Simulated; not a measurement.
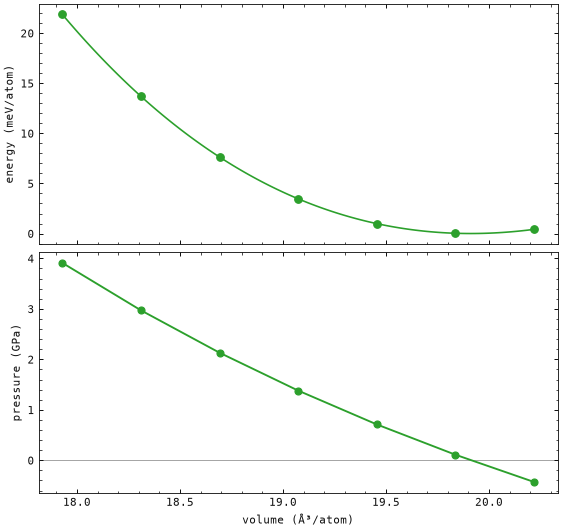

The picture above shows the energy and pressure against volume for KF, space group Fm-3m (No. 225).

Cell as given: a = 3.779 Å, b = 3.779 Å, c = 3.779 Å, α = 60.00°, β = 60.00°, γ = 60.00°; 2 atoms.

Method: plane-wave DFT, no spin polarisation; energies at scaled volumes of the given cell, shape and fractions fixed, counted from the fit's minimum, third-order Birch-Murnaghan fit. Level: PBE.

k mesh 9×9×9; occupations Fermi–Dirac; smearing width 0.05 eV; potentials built-in PAW; wave cutoff 420 eV; density cutoff 1680 eV.

Give the values behind the plot as a table.

```tsv
volume (Å³/atom)	energy (meV/atom)	pressure (GPa)
17.93	21.86	3.91
18.31	13.72	2.97
18.69	7.60	2.13
19.07	3.47	1.38
19.46	0.99	0.71
19.84	0.02	0.11
20.22	0.42	-0.43
```

A run of the PBE equation of state behind this (2 atoms in its input) needed 6.7 s of wall time on one thread of Intel Xeon at 2.3 GHz. The host was shared with other jobs. The program was a development build.
